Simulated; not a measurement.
**Ba$_{8}$Ti$_{8}$O$_{25}$: single-point calculation (part 1 of 2)**

The run: single-point calculation of Ba$_{8}$Ti$_{8}$O$_{25}$ (defect cell, 41 atoms in the cell). Method and program: DFT PBE, scalar-relativistic, plane waves, PAW, spin-polarised.

The structure derives from an entry of the Crystallography Open Database.

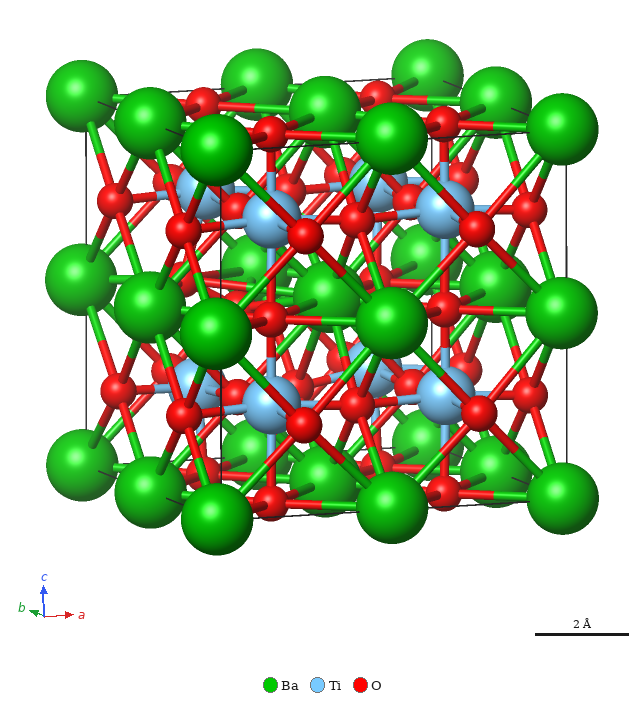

Figure 1. The structure as given in the input (ball-and-stick view of the cell of the calculation, seen slightly off an axis). An atom can appear more than once, as a periodic image.

Results in brief:

| quantity | value |
| --- | --- |
| outcome | converged |
| electrons treated | 326 |
| free energy | −81839.5993 eV |
| Fermi energy | 11.587 eV |
| gap on the k-point mesh | 2.25 eV |
| net moment of the cell | 0.00 μB |
| integrated absolute moment | 0.00 μB |
| largest force (length of the vector) | 0.043 eV/Å |
| hardware | 4 threads of Intel Xeon @ 2.50GHz (Skylake/Cascade Lake), 16 GiB of memory available, shared host |
| wall time | 2.6 min (CPU time 10 min) |
| peak memory | 3.3 GiB |

The input:
```yaml
crystal:
  lattice:
    - [7.971, 0.0, 0.0]
    - [0.0, 5.6738, 5.6903]
    - [0.0, -5.6738, 5.6903]
  atoms:
    - { symbol: Ba, position: [-0.0092918456, 0.0059152088, 0.0022116906] }
    - { symbol: Ba, position: [-0.0108382795, 0.0084991501, 0.5044183544] }
    - { symbol: Ba, position: [-0.0081732143, 0.5015160093, 0.0023123072] }
    - { symbol: Ba, position: [-0.0121355996, 0.4952886567, 0.5046317506] }
    - { symbol: Ba, position: [0.4969781158, 0.0057969381, 0.0049014012] }
    - { symbol: Ba, position: [0.4995180165, 0.0134013669, 0.5041079144] }
    - { symbol: Ba, position: [0.4972895499, 0.5013601241, 0.0044008029] }
    - { symbol: Ba, position: [0.5037217172, 0.4887357325, 0.505703836] }
    - { symbol: Ti, position: [0.2486313353, 0.2617013196, 0.2603556522] }
    - { symbol: Ti, position: [0.2493875266, 0.2613812755, 0.7635581245] }
    - { symbol: Ti, position: [0.228802984, 0.7622537305, 0.237267549] }
    - { symbol: Ti, position: [0.2534099068, 0.76341031, 0.7681327338] }
    - { symbol: Ti, position: [0.7512282454, 0.2580158637, 0.2578737264] }
    - { symbol: Ti, position: [0.749462425, 0.2575625074, 0.7623336751] }
    - { symbol: Ti, position: [0.7352752385, 0.7600718067, 0.2590277013] }
    - { symbol: Ti, position: [0.7521680983, 0.7595551604, 0.7608746995] }
    - { symbol: O, position: [-0.0102040925, 0.2465228378, 0.2469250929] }
    - { symbol: O, position: [-0.0118713597, 0.2457162767, 0.7489544218] }
    - { symbol: O, position: [-0.0060028745, 0.7450367965, 0.2409158217] }
    - { symbol: O, position: [-0.0146706215, 0.7469178183, 0.7563410639] }
    - { symbol: O, position: [0.4891840975, 0.2461134287, 0.2478062952] }
    - { symbol: O, position: [0.489628471, 0.2463311372, 0.7490108821] }
    - { symbol: O, position: [0.5086463584, 0.7480150781, 0.2212461954] }
    - { symbol: O, position: [0.4852532943, 0.7455228004, 0.7539605043] }
    - { symbol: O, position: [0.240104344, 0.2454135492, 0.4947257937] }
    - { symbol: O, position: [0.240930248, 0.2473108794, 0.9959870772] }
    - { symbol: O, position: [0.3411878576, 0.746491555, 0.4457170744] }
    - { symbol: O, position: [0.2407849041, 0.7445959063, 1.0014055424] }
    - { symbol: O, position: [0.7435936487, 0.2464961718, 0.493521324] }
    - { symbol: O, position: [0.7413465789, 0.2466328438, 0.9952803681] }
    - { symbol: O, position: [0.7402689195, 0.7464816643, 0.4931946095] }
    - { symbol: O, position: [0.7460878053, 0.7468806037, 0.9904901326] }
    - { symbol: O, position: [0.2398146336, 0.491930519, 0.2482275022] }
    - { symbol: O, position: [0.2419415941, 0.491153578, 0.7525303652] }
    - { symbol: O, position: [0.2377750368, 0.9929344593, 0.2448835538] }
    - { symbol: O, position: [0.2429814926, 0.9938177297, 0.7565009688] }
    - { symbol: O, position: [0.7447240588, 0.4906080287, 0.2473536182] }
    - { symbol: O, position: [0.7405628363, 0.4910140423, 0.74836543] }
    - { symbol: O, position: [0.7459705635, 0.9959309632, 0.2475508503] }
    - { symbol: O, position: [0.7394158685, 0.9952842678, 0.747540259] }
    - { symbol: O, position: [0.1819542377, 0.7477046161, 0.5322627307] }
magnetization:
  spin_polarized: true
basis:
  ecutwfc: 420
  fft_grid_basis: typed
kpoints:
  mp_grid: { grid: [2, 2, 2] }
hamiltonian:
  xc: pbe
  pseudopotentials: { kind: paw }
scf:
  occupations: { method: gaussian, width: 0.05 }
  n_extra_bands: 15
output:
  forces: true
  stress: false
  eigenvalues: true
  bader: false
  write_density: false
  volumetric_format: npy
  populations: true
  band_densities: [{ e_range: [-1.72, -1.11] }, { e_range: [1.11, 1.72] }]
  dos:
    e_range: [-30, 8]
    de: 0.02
    method: { smearing: { sigma: 0.03, scheme: gaussian } }
    projected: { site_lists: { Ba: [Ba], O: [O], Ti: [Ti] } }
checkpoint:
  read: start.run
  write: ck
  compress: false
  write_wavefunctions: false
  write_every: 100000
```

Run as:
```bash
dft run input.yaml --threads 4 --pin off --max-ram 10240MiB --backend cpu --events-out ev --progress --plain --runs-dir out
```

What the program printed:
```
Warning: checkpoint.read: spin seed differs: saved bb1fc1099fc6…, current e632f855c3f8…; the loaded state replaces the seed-built initial guess (but the starting_ns of a DFT+U solve that opens without the state's occupation matrices), so the run may converge into the producing seed's basin, or, where the symmetry group that follows from this deck's starting moments and starting_ns does not hold the saved magnetisation, lose that magnetisation at its first build. Where atoms have moved since the state was saved, this difference can also decide whether moments are moved with them. A self-consistent run of this deck without the state starts from its starting moments and, under a DFT+U term, its starting_ns
scf.n_extra_bands = 15 over 163 filled bands (N_el = 326.0): the run solves 178 bands
Engine: dft, x86_64-unknown-linux-gnu
Pseudopotentials: kind: paw
Pseudopotential: Ba, paw, valence charge 10, recommended cutoff 420 eV (normal), Ba.paw
Pseudopotential: Ti, paw, valence charge 12, recommended cutoff 420 eV (normal), Ti.paw
Pseudopotential: O, paw, valence charge 6, recommended cutoff 420 eV (normal), O.paw
Functional definition: PBE
  parameter kappa = 0.804
  parameter beta = 0.06672455060314922
  exchange = pbe_x(kappa = kappa, mu = beta*pi^2/3)
  correlation = pbe_c(beta = beta)
Crystal: 41 atoms, lattice volume = 514.697 Å³
Basis set: ecut = 420 eV, 10019 PW (Γ), exchange–correlation on 108×108×108 points (8 copies of the dense FFT grid, shifted against one another)
Bands: 178, of which v1, the nominal top of the filled ones, is band 163 counted from 1 (162 counted from 0)
Symmetry: 1 space group operations
Space group: P1 (ITA 1), of the structure as read, at distance tolerance 8.0e-5 Å
k-points: 8
Non-local potential: Ba, projectors of the file, l = 0: 3, l = 1: 2, l = 2: 2, l = 3: 2
Non-local potential: Ti, projectors of the file, l = 0: 3, l = 1: 2, l = 2: 3, l = 3: 1
Non-local potential: O, projectors of the file, l = 0: 2, l = 1: 2, l = 2: 1
PAW form: soft (Blöchl's): semilocal exchange-correlation on the pseudo side does not see the compensation charge
PAW one-centre angular grid: Ba, 194 points (default); XC on 64 Gauss nodes
PAW one-centre angular grid: Ti, 590 points (default); XC on 64 Gauss nodes
PAW one-centre angular grid: O, 110 points (default); XC on 64 Gauss nodes
Initial density: read from a saved state, or passed on in memory by an earlier SCF of this step, an earlier step, the calling program or the single point that the run made first
Stability of the state it starts from, as read at its close in the collinear treatment: not read negative (Ritz values of 1 − χ₀K, real part plus size of imaginary part, from 1.0 to 1.1, by its mixing steps under no symmetry); its run was given moments
Initial wavefunctions: pseudopotential atomic-orbital guess
Functional: x = pbe(κ = 0.804, μ = 0.2195149727645171), c = pbe(β = 0.06672455060314922)
iter 1 solved again at ethr=5.11e-8 eV; its pass at ethr=3.10e-3 eV (dr2=1.67e-4 eV) is discarded
SCF iter   1: F=—  HF=-81839.598468 eV  |F-HF|=—  |Δ(HF+E_count)|=         —  Δρ=2.10e-6 (↑2.05e-6 ↓2.10e-6)  dr2=9.58e-8  dr2_m=5.16e-11  M=0.000 μB ∫|m|=0.000 μB  β_m=0.30  ethr=5.11e-8  ⟨swp⟩=4.0  Hψ=22614  notcnv=0
preconditioner: auto → Resta (q_TF=auto, 2.528 Å⁻¹)  ε∞=6.8  [insulator: Δε(μ)=2.247 eV  Ē_g=10.967 eV  σ=0.050 eV  W_gap=1.00  n_scr=146 (ndim 8)  ℏωp=26.5 eV  f_vac=0.000  D(μ)=0.00/eV (n_scr^D=0)  ε∞_Penn≈6.8]
spin=Collinear: Resta preconditioning applied to the charge; magnetization (m = ρ↑ − ρ↓) channel mixes plain (no charge-response kernel on spin).
SCF iter   2: F=—  HF=-81839.599288 eV  |F-HF|=—  |Δ(HF+E_count)|=   8.20e-4  Δρ=1.04e-6 (↑1.03e-6 ↓1.04e-6)  dr2=2.27e-8  dr2_m=2.96e-11  M=0.000 μB ∫|m|=0.000 μB  β_m=0.37  ethr=2.94e-11  ⟨swp⟩=8.4  Hψ=12124  notcnv=0
SCF iter   3: F=-81839.599288 eV  HF=-81839.599288 eV  |F-HF|=2.49e-9  |Δ(HF+E_count)|=   4.42e-9  Δρ=6.81e-7 (↑6.77e-7 ↓6.81e-7)  dr2=1.14e-8  dr2_m=1.15e-11  M=0.000 μB ∫|m|=0.000 μB  ethr=6.98e-12  ⟨swp⟩=1.0  Hψ=5760  notcnv=0
SCF 1 converged in 3 iterations: F = -81839.599288 eV  dr2 = 1.14e-8
  greatest PAW one-centre occupation: 0.999 electrons in one spin orbital (limit 2), on the Ti atom at site 11 (counted from 0), in its partial waves of l = 0
NSCF: frozen V_eff on 8 k-points
SCF converged after 3 iterations
Magnetization: 0.0000 μB (163.0000 up, 163.0000 down)
Absolute magnetization: 0.0000 μB (∫|ρ↑−ρ↓|, with the PAW one-centre terms)
Spin contamination: 0.0000 ħ² per cell (⟨S²⟩ above its minimum at these occupations)
Per-site moments (μB) at R_I (Å): [(1.018161424657695e-8, 1.1392136613006896), (-4.228273608998073e-9, 1.0757230805832638), (1.1335344517168154e-8, 1.1317466804577498), (-4.860183695785573e-9, 1.0564752189090851), (1.4852148348419351e-9, 1.1145811072030982), (-1.9565873945974098e-9, 1.0450913536841173), (2.0338410230083542e-9, 1.0908246589563415), (-1.0449978967002057e-9, 1.0267051434599002), (5.701738721566485e-9, 0.7646324272085324), (9.57349644475345e-9, 0.7627903008301589), (1.9605129797755586e-7, 0.7656962042609409), (1.0435428677664865e-7, 0.7653611288926577), (2.2449338192830352e-8, 0.7719569899826813), (1.38573627924841e-8, 0.7733536942051461), (1.357350150730708e-7, 0.7566899334357391), (1.3751036261764587e-7, 0.7624056671723682), (-6.176511352494663e-9, 0.7861871445300667), (7.2309378542913075e-9, 0.7869822502938173), (-4.195292323041483e-7, 0.7742486855073258), (-4.150257947407028e-7, 0.7679360103711084), (-1.8539014667639488e-8, 0.7937310009434321), (-1.7945569216618766e-8, 0.7929712214371694), (4.590405162905702e-9, 0.7566899334357391), (-1.7345503899761392e-8, 0.7660643963056574), (1.889972825647486e-8, 0.7790891054047638), (-1.0245179540941585e-8, 0.772208705899991), (-1.0149826133624739e-7, 0.5970263672961933), (-3.81148419062213e-8, 0.7766702886236948), (-2.7691175522454335e-8, 0.7823263646438071), (-2.5333587710871833e-8, 0.7733536942051461), (-4.091074401084804e-7, 0.777542331041963), (-1.5062529313358892e-8, 0.7624056671723682), (-2.817074047403221e-8, 0.7646324272085324), (-2.076432560677994e-8, 0.7627903008301589), (-7.020486251273849e-8, 0.7656962042609409), (-5.343652930352283e-8, 0.7653611288926577), (-3.300986434624006e-8, 0.7719569899826813), (-1.8896241424228292e-8, 0.7756241069714658), (-2.6207614562825827e-8, 0.7834071346868525), (-2.4171170617257866e-8, 0.7836152489848726), (-1.3512468806277165e-7, 0.5970263672961933)]
Free energy (F): -81839.599288 eV
Harris-Foulkes:  -81839.599288 eV  (|F-HF|=2.49e-9)
Internal energy: -81839.599288 eV  (E = F + TS)
E sigma→0 (E₀):  -81839.599288 eV
Fermi energy:    11.587066 eV
--- Per-component energies (eV) ---
  E_band       = -1072.273306
  E_kinetic    = 7964.437017
  E_local      = -17221.714876  (includes V_loc(G=0)·N_el)
  E_nonlocal   = 1682.469278
  E_hartree    = 6744.380835
  E_xc         = -4011.766337
  E_vxc        = -4471.714315  (∫ρ·V_xc dr)
  E_paw        = -54119.489658  (= ΣΔE_a)
  E_vpaw       = -2514.571486  (= ΣTr[D̂ρ^β])
  E_aug_tail   = 0.061160  (compensation charges beyond the density's cutoff)
  E_ewald      = -22877.976705
  E_smearing   = -0.000000  (= −TS)
  E_closure    = 0.000000  (closes the sum)
  Σ components = -81839.599288   (vs F -81839.599288, Δ=0.00e0)
--- Forces (eV/Å), atoms counted from 1 ---
  atom   1  Ba    -0.01967663    -0.02042965     0.02423921
  atom   2  Ba    -0.00405014     0.03609142    -0.00097627
  atom   3  Ba    -0.00908602    -0.02673883     0.02649655
  atom   4  Ba    -0.00240012     0.00761552    -0.03717735
  atom   5  Ba     0.02502821    -0.01025778     0.01355479
  atom   6  Ba     0.00351712     0.01495658    -0.00559084
  atom   7  Ba     0.00885259    -0.00393508     0.00452831
  atom   8  Ba    -0.00185207    -0.00011827    -0.01258551
  atom   9  Ti    -0.02564251    -0.01381985     0.01958438
  atom  10  Ti     0.01067566     0.01017327    -0.00753632
  atom  11  Ti     0.00504667    -0.03462572     0.02523839
  atom  12  Ti    -0.01832238     0.02069662    -0.03203813
  atom  13  Ti     0.02635808    -0.02409113     0.01545242
  atom  14  Ti    -0.01375730     0.00321878    -0.00409060
  atom  15  Ti    -0.00020130     0.02772407    -0.00521249
  atom  16  Ti    -0.02333564    -0.00612881     0.02377696
  atom  17  O     -0.00183013     0.00736964    -0.00976198
  atom  18  O      0.01294336    -0.00500459     0.00609329
  atom  19  O      0.02496596    -0.00020875     0.00289137
  atom  20  O      0.00321695    -0.00707774     0.00238178
  atom  21  O     -0.00052290     0.00192148    -0.00302141
  atom  22  O     -0.01538285    -0.00185330    -0.00225001
  atom  23  O      0.00277725     0.02128750    -0.02392061
  atom  24  O     -0.01394808     0.00058299     0.00089695
  atom  25  O      0.00781567    -0.01031398     0.01234212
  atom  26  O     -0.00265074     0.01533466    -0.02029479
  atom  27  O     -0.03504727     0.00304549    -0.00216796
  atom  28  O      0.00541840     0.00690106    -0.01035543
  atom  29  O     -0.00668639    -0.00909726     0.00880744
  atom  30  O      0.00298454     0.01006735    -0.01147651
  atom  31  O      0.00712441    -0.02245609     0.01513598
  atom  32  O      0.00213275     0.01579435    -0.01966946
  atom  33  O      0.00136345     0.01349373     0.00329379
  atom  34  O     -0.00078707    -0.00681465     0.00316582
  atom  35  O     -0.00212999    -0.00161181    -0.01061522
  atom  36  O      0.00246617    -0.00066524     0.00477483
  atom  37  O     -0.00000015     0.00705620    -0.00003910
  atom  38  O      0.00690322     0.00521781     0.00611385
  atom  39  O      0.00063032    -0.00276727    -0.00826686
  atom  40  O      0.00278818    -0.00988190    -0.00518323
  atom  41  O      0.03425889    -0.01066250     0.01337032
  max |Σ_I F_I| component: 9.15e-5 eV/Å
--- Band table (eV; the first three rows and the last of 16) ---
```
